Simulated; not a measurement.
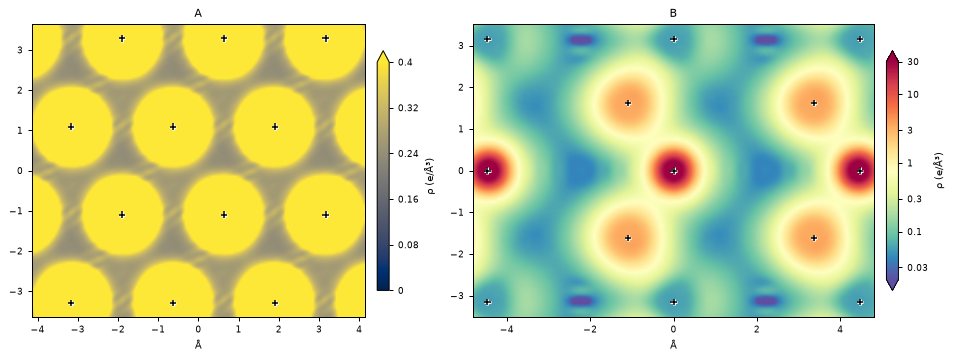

The valence electron density of 2 systems, each on a plane through atoms (crosses mark nuclei in the plane).

Theory: DFT r2SCAN, scalar-relativistic, plane waves, PAW.

System 1: AlGa₃N₄, the (101) plane of the conventional cell. Space group P-43m; a cell that goes back to a database of computed crystals (as listed there, or changed since), not necessarily the ambient phase.

```
Al Ga N
1.0
     4.46534    0.00000    0.00000
     0.00000    4.46534    0.00000
     0.00000    0.00000    4.46534
Al Ga N
1 3 4
Direct
  0.00000 0.00000 0.00000
  0.50000 0.50000 0.00000
  0.50000 0.00000 0.50000
  0.00000 0.50000 0.50000
  0.75535 0.75535 0.24465
  0.75535 0.24465 0.75535
  0.24465 0.75535 0.75535
  0.24465 0.24465 0.24465
```

System 2: Cu, the (001) plane of the calculation cell. Space group P6₃/mmc; a cell that goes back to a database of computed crystals (as listed there, or changed since), not necessarily the ambient phase; computed without spin polarisation.

```
CELL_PARAMETERS angstrom
-1.26467 -2.19047 0.00000
1.26467 -2.19047 0.00000
0.00000 0.00000 16.52788
ATOMIC_POSITIONS crystal
Cu 0.00000 0.00000 0.50000
Cu 0.00000 0.00000 0.00000
Cu 0.66667 0.66667 0.12500
Cu 0.66667 0.66667 0.62500
Cu 0.00000 0.00000 0.25000
Cu 0.00000 0.00000 0.75000
Cu 0.33333 0.33333 0.37500
Cu 0.33333 0.33333 0.87500
```

### Which map belongs to which system?

Panel A is system 2, Cu: the plane holds Cu. Cu–Cu (2.53 Å): the density is about 0.31 e/Å³ at the midpoint. Panel B is system 1, AlGa₃N₄: the plane holds Al, Ga and N. Al–N (1.89 Å): the density is about 0.7 e/Å³ at the midpoint.

Wall time of the runs with 8 atoms in the input: r2SCAN single point, 20 s on 2 threads of AMD EPYC 9R45 (Zen 5); r2SCAN cell relaxation, 68 s on 2 threads of Intel Xeon at 2.5 GHz (Skylake/Cascade Lake). Launch command: `dft run input.yaml --threads 2 --pin off --max-ram 5120MiB --backend cpu --events-out ev --progress --plain --runs-dir out`. This isn't a like-for-like benchmark. The hosts were shared with other jobs. The program was a development build.
